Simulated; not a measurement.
Run report: CaBe31C16 (charge −1), geometry relaxation (part 3 of 3)

Continued. System: CaBe31C16 (defect cell, 48 atoms in the cell, total charge −1). Method: DFT PBE, scalar-relativistic, plane waves, PAW, spin-polarised; cutoff 420 eV, 2×2×2 k-mesh, Gaussian smearing of 0.01 eV, collinear spins. The structure derives from a Materials Project entry. It belongs to a series of runs on one base structure; here: Ca on a Be site (c), charge -1, atoms relaxed at the host's cell.

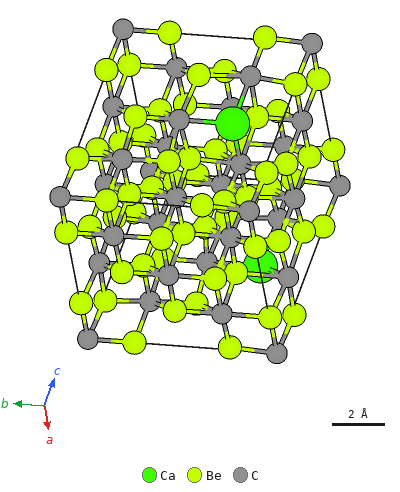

**Figure 1.** The geometry at step 2 of the log (ball-and-stick view of the cell of the calculation, seen at an oblique angle).

Output, continued
```
--- Relaxed structure (3 steps of the walk, 3 accepted, 0 SCFs on fresh bases) ---
  F+E_penalty+E_count = -8699.77074567 eV   max|allowed force component| = 5.780e-3 eV/Å
  atoms:
    - { symbol: Ca, position: [0.0, 0.25, 0.5] }
    - { symbol: Be, position: [0.0, 0.5062139151353936, 0.253673916566326] }
    - { symbol: Be, position: [0.0, 0.75, 0.0] }
    - { symbol: Be, position: [0.7536739165663261, 0.25, 0.7562139151353937] }
    - { symbol: Be, position: [0.0, 0.003673916566326041, 0.7562139151353935] }
    - { symbol: Be, position: [0.753673916566326, 0.5062139151353936, 0.5] }
    - { symbol: Be, position: [0.7437860848646064, 0.7474600014309324, 0.24378608486460646] }
    - { symbol: Be, position: [0.5, 0.25, 0.0] }
    - { symbol: Be, position: [0.7437860848646065, -0.0062139151353934885, -0.002539998569067503] }
    - { symbol: Be, position: [0.5025399985690676, 0.4963260834336741, 0.746326083433674] }
    - { symbol: Be, position: [0.5, 0.75, 0.5] }
    - { symbol: Be, position: [0.2562139151353936, 0.25, 0.25367391656632604] }
    - { symbol: Be, position: [0.49746000143093244, -0.006213915135393586, 0.24378608486460646] }
    - { symbol: Be, position: [0.24632608343367401, 0.496326083433674, 0.0025399985690675447] }
    - { symbol: Be, position: [0.2463260834336741, 0.7525399985690677, 0.7463260834336741] }
    - { symbol: Be, position: [0.2562139151353935, 0.0036739165663259715, 0.49999999999999994] }
    - { symbol: Be, position: [0.48593449265210914, 0.7359344926521092, -0.01406550734789068] }
    - { symbol: Be, position: [0.5000000000000001, 0.0, 0.7500000000000001] }
    - { symbol: Be, position: [0.5140655073478907, 0.25, 0.5] }
    - { symbol: Be, position: [0.25, 0.75, 0.25] }
    - { symbol: Be, position: [0.5, 0.5, 0.25] }
    - { symbol: Be, position: [0.25, 0.0, 0.0] }
    - { symbol: Be, position: [0.26880763473868163, 0.25, 0.7688076347386817] }
    - { symbol: Be, position: [0.0, 0.7640655073478908, 0.5] }
    - { symbol: Be, position: [0.2688076347386817, 0.5188076347386817, 0.5] }
    - { symbol: Be, position: [0.0, -0.01880763473868169, 0.2311923652613183] }
    - { symbol: Be, position: [0.0, 0.25, 0.01406550734789068] }
    - { symbol: Be, position: [0.75, 0.75, 0.75] }
    - { symbol: Be, position: [0.0, 0.5188076347386819, 0.7688076347386819] }
    - { symbol: Be, position: [0.7311923652613184, -0.018807634738681717, 0.5000000000000001] }
    - { symbol: Be, position: [0.7311923652613184, 0.24999999999999994, 0.23119236526131837] }
    - { symbol: Be, position: [0.7500000000000001, 0.5000000000000001, 0.0] }
    - { symbol: C, position: [0.24645792250939708, 0.7499172524623674, -8.274753763254372e-5] }
    - { symbol: C, position: [0.25345932995297044, 1.003542077490603, 0.7534593299529706] }
    - { symbol: C, position: [0.28343977347858706, 0.25, 0.5] }
    - { symbol: C, position: [0.0, 0.7500827475376326, 0.24654067004702973] }
    - { symbol: C, position: [0.2534593299529705, 0.5034593299529704, 0.2535420774906029] }
    - { symbol: C, position: [1.0, 0.9965406700470296, 1.0000827475376328] }
    - { symbol: C, position: [0.0, 0.2500000000000001, 0.7834397734785871] }
    - { symbol: C, position: [0.7465406700470296, 0.7500827475376326, 0.5] }
    - { symbol: C, position: [0.0, 0.5334397734785871, 0.5000000000000001] }
    - { symbol: C, position: [0.7165602265214129, 0.966560226521413, 0.21656022652141302] }
    - { symbol: C, position: [0.7465406700470295, 0.2499999999999999, 8.274753763257148e-5] }
    - { symbol: C, position: [0.4999172524623675, 0.7499172524623675, 0.746457922509397] }
    - { symbol: C, position: [0.7535420774906032, 0.5034593299529705, 0.7534593299529706] }
    - { symbol: C, position: [0.5000827475376326, 0.9965406700470296, 0.5] }
    - { symbol: C, position: [0.5000827475376326, 0.24999999999999992, 0.24654067004702962] }
    - { symbol: C, position: [0.4999172524623674, 0.4964579225093971, -8.274753763254199e-5] }
--- Löwdin populations: 48 sites ---
  site symbol       q [e]    m [muB]
     0     Ca      8.4258     0.0142
     1     Be      0.5487     0.0023
     2     Be      0.5583     0.0025
     3     Be      0.5487     0.0023
     4     Be      0.5487     0.0023
     5     Be      0.5487     0.0023
     6     Be      0.5487     0.0023
     7     Be      0.5583     0.0025
     8     Be      0.5487     0.0023
     9     Be      0.5487     0.0023
    10     Be      0.5583     0.0025
    11     Be      0.5487     0.0023
    12     Be      0.5487     0.0023
    13     Be      0.5487     0.0023
    14     Be      0.5487     0.0023
    15     Be      0.5487     0.0023
    16     Be      0.5396     0.0011
    17     Be      0.5497     0.0012
    18     Be      0.5396     0.0011
    19     Be      0.5497     0.0012
    20     Be      0.5497     0.0012
    21     Be      0.5497     0.0012
    22     Be      0.5656     0.0024
    23     Be      0.5396     0.0011
    24     Be      0.5656     0.0024
    25     Be      0.5656     0.0024
    26     Be      0.5396     0.0011
    27     Be      0.5497     0.0012
    28     Be      0.5656     0.0024
    29     Be      0.5656     0.0024
    30     Be      0.5656     0.0024
    31     Be      0.5497     0.0012
    32      C      6.2999     0.0004
    33      C      6.2999     0.0004
    34      C      6.2849    -0.0010
    35      C      6.2999     0.0004
    36      C      6.2999     0.0004
    37      C      6.2999     0.0004
    38      C      6.2849    -0.0010
    39      C      6.2999     0.0004
    40      C      6.2849    -0.0010
    41      C      6.2849    -0.0010
    42      C      6.2999     0.0004
    43      C      6.2999     0.0004
    44      C      6.2999     0.0004
    45      C      6.2999     0.0004
    46      C      6.2999     0.0004
    47      C      6.2999     0.0004
  spilling = 0.078291 (of n_electrons = 137.000000)
```

Trajectory as extended XYZ (Å, eV, eV/Å), 3 frames, from step=1 to step=3
```
48
Lattice="4.3284 -4.3284 -4.3284 -4.3284 -4.3284 4.3284 -4.3284 4.3284 -4.3284" Properties=species:S:1:pos:R:3:forces:R:3 step=1 energy=-8699.76681
Ca   -3.2463    1.0821   -1.0821    0.0000   0.0000   0.0000
Be   -3.2907   -1.0951    1.0951    0.0107   0.0394  -0.0394
Be   -3.2463   -3.2463    3.2463    0.0000   0.0000   0.0000
Be   -1.0951   -1.0691   -5.4549    0.0394  -0.0394   0.0107
Be   -3.2907    3.2593   -3.2593    0.0107  -0.0394   0.0394
Be   -1.0951   -3.2907   -3.2333    0.0394   0.0107  -0.0394
Be   -1.0691   -5.3975   -1.0377   -0.0394  -0.0394  -0.0107
Be    1.0821   -3.2463   -1.0821    0.0000   0.0000   0.0000
Be    3.2593   -3.2018   -3.2333   -0.0394  -0.0107  -0.0394
Be   -3.2018   -1.0951   -3.2593   -0.0107   0.0394   0.0394
Be   -3.2463   -3.2463   -1.0821    0.0000   0.0000   0.0000
Be   -1.0691   -1.0951   -1.1265   -0.0394   0.0394   0.0107
Be    1.1265   -1.0691   -3.2333   -0.0107  -0.0394  -0.0394
Be   -1.0951   -3.2018    1.0691    0.0394  -0.0107   0.0394
Be   -5.4235   -1.0951   -1.0377    0.0394   0.0394  -0.0107
Be   -1.0691    1.0377   -3.2593   -0.0394   0.0107   0.0394
Be   -1.0214   -5.3498    1.1428   -0.0134  -0.0134  -0.0134
Be   -1.0821    1.0821   -5.4105    0.0000   0.0000   0.0000
Be   -1.0214   -1.1428   -3.3070   -0.0134   0.0134   0.0134
Be   -3.2463   -3.2463    1.0821    0.0000   0.0000   0.0000
Be   -1.0821   -3.2463   -1.0821    0.0000   0.0000   0.0000
Be    1.0821   -1.0821   -1.0821    0.0000   0.0000   0.0000
Be   -3.2463    1.0821   -3.4102    0.0000   0.0000   0.0505
Be   -5.4712   -1.1428    1.1428    0.0134   0.0134  -0.0134
Be   -3.2463   -1.2460   -1.0821    0.0000   0.0505   0.0000
Be   -0.9182    1.0821   -1.0821   -0.0505   0.0000   0.0000
Be   -1.1428   -1.0214    1.0214    0.0134  -0.0134   0.0134
Be   -3.2463   -3.2463   -3.2463    0.0000   0.0000   0.0000
Be   -5.5744    1.0821   -1.0821    0.0505   0.0000   0.0000
Be    1.0821   -0.9182   -5.4105    0.0000  -0.0505   0.0000
Be    1.0821   -3.2463   -3.0824    0.0000   0.0000  -0.0505
Be    1.0821   -5.4105   -1.0821    0.0000   0.0000   0.0000
C    -2.1773   -4.3123    2.1803   -0.0354  -0.0194  -0.0194
C    -6.5087   -2.1803   -0.0131    0.0194   0.0194  -0.0354
C    -2.0226   -0.1416   -2.3058    0.1153  -0.1153  -0.1153
C    -4.3153   -2.1803    2.1803    0.0354   0.0194  -0.0194
C    -2.1803   -2.1773   -0.0161    0.0194  -0.0354   0.0194
C    -4.3153   -4.3123   -4.3445    0.0354  -0.0194   0.0194
C    -4.4700    2.3058   -2.3058   -0.1153   0.1153  -0.1153
C    -2.1803   -4.3153   -2.1481    0.0194   0.0354  -0.0194
C    -4.4700   -0.1416    0.1416   -0.1153  -0.1153   0.1153
C    -2.0226   -6.3510    0.1416    0.1153   0.1153   0.1153
C     2.1481   -4.3123   -2.1511    0.0194  -0.0194   0.0354
C    -4.3123   -2.1773   -2.1481   -0.0194  -0.0354  -0.0194
C    -2.1773   -2.1803   -4.3445   -0.0354   0.0194   0.0194
C    -4.3123   -4.3153   -0.0161   -0.0194   0.0354   0.0194
C     0.0161   -2.1803   -2.1511   -0.0194   0.0194   0.0354
C     0.0161   -4.3123   -0.0131   -0.0194  -0.0194  -0.0354
48
Lattice="4.3284 -4.3284 -4.3284 -4.3284 -4.3284 4.3284 -4.3284 4.3284 -4.3284" Properties=species:S:1:pos:R:3:forces:R:3 step=2 energy=-8699.77020
Ca   -3.2463    1.0821   -1.0821    0.0000   0.0000   0.0000
Be   -3.2900   -1.0942    1.0942    0.0049   0.0198  -0.0198
Be   -3.2463   -3.2463    3.2463    0.0000   0.0000   0.0000
Be   -1.0942   -1.0700   -5.4542    0.0198  -0.0198   0.0049
Be   -3.2900    3.2584   -3.2584    0.0049  -0.0198   0.0198
Be   -1.0942   -3.2900   -3.2342    0.0198   0.0049  -0.0198
Be   -1.0700   -5.3984   -1.0384   -0.0198  -0.0198  -0.0049
Be    1.0821   -3.2463   -1.0821    0.0000   0.0000   0.0000
Be    3.2584   -3.2026   -3.2342   -0.0198  -0.0049  -0.0198
Be   -3.2026   -1.0942   -3.2584   -0.0049   0.0198   0.0198
Be   -3.2463   -3.2463   -1.0821    0.0000   0.0000   0.0000
Be   -1.0700   -1.0942   -1.1258   -0.0198   0.0198   0.0049
Be    1.1258   -1.0700   -3.2342   -0.0049  -0.0198  -0.0198
Be   -1.0942   -3.2026    1.0700    0.0198  -0.0049   0.0198
Be   -5.4226   -1.0942   -1.0384    0.0198   0.0198  -0.0049
Be   -1.0700    1.0384   -3.2584   -0.0198   0.0049   0.0198
Be   -1.0206   -5.3490    1.1436   -0.0145  -0.0145  -0.0145
Be   -1.0821    1.0821   -5.4105    0.0000   0.0000   0.0000
Be   -1.0206   -1.1436   -3.3078   -0.0145   0.0145   0.0145
Be   -3.2463   -3.2463    1.0821    0.0000   0.0000   0.0000
Be   -1.0821   -3.2463   -1.0821    0.0000   0.0000   0.0000
Be    1.0821   -1.0821   -1.0821    0.0000   0.0000   0.0000
Be   -3.2463    1.0821   -3.4091    0.0000   0.0000   0.0088
Be   -5.4720   -1.1436    1.1436    0.0145   0.0145  -0.0145
Be   -3.2463   -1.2449   -1.0821    0.0000   0.0088   0.0000
Be   -0.9193    1.0821   -1.0821   -0.0088   0.0000   0.0000
Be   -1.1436   -1.0206    1.0206    0.0145  -0.0145   0.0145
Be   -3.2463   -3.2463   -3.2463    0.0000   0.0000   0.0000
Be   -5.5733    1.0821   -1.0821    0.0088   0.0000   0.0000
Be    1.0821   -0.9193   -5.4105    0.0000  -0.0088   0.0000
Be    1.0821   -3.2463   -3.0835    0.0000   0.0000  -0.0088
Be    1.0821   -5.4105   -1.0821    0.0000   0.0000   0.0000
C    -2.1782   -4.3127    2.1799   -0.0096  -0.0036  -0.0036
C    -6.5083   -2.1799   -0.0140    0.0036   0.0036  -0.0096
C    -2.0200   -0.1442   -2.3084    0.0308  -0.0308  -0.0308
C    -4.3144   -2.1799    2.1799    0.0096   0.0036  -0.0036
C    -2.1799   -2.1782   -0.0157    0.0036  -0.0096   0.0036
C    -4.3144   -4.3127   -4.3441    0.0096  -0.0036   0.0036
C    -4.4726    2.3084   -2.3084   -0.0308   0.0308  -0.0308
C    -2.1799   -4.3144   -2.1485    0.0036   0.0096  -0.0036
C    -4.4726   -0.1442    0.1442   -0.0308  -0.0308   0.0308
C    -2.0200   -6.3484    0.1442    0.0308   0.0308   0.0308
C     2.1485   -4.3127   -2.1502    0.0036  -0.0036   0.0096
C    -4.3127   -2.1782   -2.1485   -0.0036  -0.0096  -0.0036
C    -2.1782   -2.1799   -4.3441   -0.0096   0.0036   0.0036
C    -4.3127   -4.3144   -0.0157   -0.0036   0.0096   0.0036
C     0.0157   -2.1799   -2.1502   -0.0036   0.0036   0.0096
C     0.0157   -4.3127   -0.0140   -0.0036  -0.0036  -0.0096
48
Lattice="4.3284 -4.3284 -4.3284 -4.3284 -4.3284 4.3284 -4.3284 4.3284 -4.3284" Properties=species:S:1:pos:R:3:forces:R:3 step=3 energy=-8699.77075
Ca   -3.2463    1.0821   -1.0821    0.0000   0.0000   0.0000
Be   -3.2891   -1.0931    1.0931    0.0046   0.0034  -0.0034
Be   -3.2463   -3.2463    3.2463    0.0000   0.0000   0.0000
Be   -1.0931   -1.0711   -5.4533    0.0034  -0.0034   0.0046
Be   -3.2891    3.2573   -3.2573    0.0046  -0.0034   0.0034
Be   -1.0931   -3.2891   -3.2353    0.0034   0.0046  -0.0034
Be   -1.0711   -5.3995   -1.0393   -0.0034  -0.0034  -0.0046
Be    1.0821   -3.2463   -1.0821    0.0000   0.0000   0.0000
Be    3.2573   -3.2035   -3.2353   -0.0034  -0.0046  -0.0034
Be   -3.2035   -1.0931   -3.2573   -0.0046   0.0034   0.0034
Be   -3.2463   -3.2463   -1.0821    0.0000   0.0000   0.0000
Be   -1.0711   -1.0931   -1.1249   -0.0034   0.0034   0.0046
Be    1.1249   -1.0711   -3.2353   -0.0046  -0.0034  -0.0034
Be   -1.0931   -3.2035    1.0711    0.0034  -0.0046   0.0034
Be   -5.4215   -1.0931   -1.0393    0.0034   0.0034  -0.0046
Be   -1.0711    1.0393   -3.2573   -0.0034   0.0046   0.0034
Be   -1.0212   -5.3496    1.1430   -0.0047  -0.0047  -0.0047
Be   -1.0821    1.0821   -5.4105    0.0000   0.0000   0.0000
Be   -1.0212   -1.1430   -3.3072   -0.0047   0.0047   0.0047
Be   -3.2463   -3.2463    1.0821    0.0000   0.0000   0.0000
Be   -1.0821   -3.2463   -1.0821    0.0000   0.0000   0.0000
Be    1.0821   -1.0821   -1.0821    0.0000   0.0000   0.0000
Be   -3.2463    1.0821   -3.4091    0.0000   0.0000  -0.0035
Be   -5.4714   -1.1430    1.1430    0.0047   0.0047  -0.0047
Be   -3.2463   -1.2449   -1.0821    0.0000  -0.0035   0.0000
Be   -0.9193    1.0821   -1.0821    0.0035   0.0000   0.0000
Be   -1.1430   -1.0212    1.0212    0.0047  -0.0047   0.0047
Be   -3.2463   -3.2463   -3.2463    0.0000   0.0000   0.0000
Be   -5.5733    1.0821   -1.0821   -0.0035   0.0000   0.0000
Be    1.0821   -0.9193   -5.4105    0.0000   0.0035   0.0000
Be    1.0821   -3.2463   -3.0835    0.0000   0.0000   0.0035
Be    1.0821   -5.4105   -1.0821    0.0000   0.0000   0.0000
C    -2.1788   -4.3131    2.1795    0.0058   0.0041   0.0041
C    -6.5079   -2.1795   -0.0146   -0.0041  -0.0041   0.0058
C    -2.0195   -0.1447   -2.3089    0.0018  -0.0018  -0.0018
C    -4.3138   -2.1795    2.1795   -0.0058  -0.0041   0.0041
C    -2.1795   -2.1788   -0.0153   -0.0041   0.0058  -0.0041
C    -4.3138   -4.3131   -4.3437   -0.0058   0.0041  -0.0041
C    -4.4731    2.3089   -2.3089   -0.0018   0.0018  -0.0018
C    -2.1795   -4.3138   -2.1489   -0.0041  -0.0058   0.0041
C    -4.4731   -0.1447    0.1447   -0.0018  -0.0018   0.0018
C    -2.0195   -6.3479    0.1447    0.0018   0.0018   0.0018
C     2.1489   -4.3131   -2.1496   -0.0041   0.0041  -0.0058
C    -4.3131   -2.1788   -2.1489    0.0041   0.0058   0.0041
C    -2.1788   -2.1795   -4.3437    0.0058  -0.0041  -0.0041
C    -4.3131   -4.3138   -0.0153    0.0041  -0.0058  -0.0041
C     0.0153   -2.1795   -2.1496    0.0041  -0.0041  -0.0058
C     0.0153   -4.3131   -0.0146    0.0041   0.0041   0.0058
```

Summary

```json
{"quantity": "outcome", "value": "converged"}
{"quantity": "electrons treated", "value": "137"}
{"quantity": "free energy", "value": "−8699.7707 eV"}
{"quantity": "Fermi energy", "value": "11.771 eV"}
{"quantity": "gap on the k-point mesh", "value": "none (metallic)"}
{"quantity": "net moment of the cell", "value": "0.50 μB"}
{"quantity": "integrated absolute moment", "value": "0.52 μB"}
{"quantity": "final volume", "value": "324.37 Å³"}
{"quantity": "largest force (length of the vector) at the end", "value": "0.008 eV/Å"}
{"quantity": "hardware", "value": "4 threads of Arm Neoverse V1, 24 GiB of memory available, shared host"}
{"quantity": "wall time", "value": "27 s (CPU time 1.7 min)"}
{"quantity": "peak memory", "value": "1 GiB"}
```

The k-point mesh may be coarse for a cell of this size, so the results may not be converged.
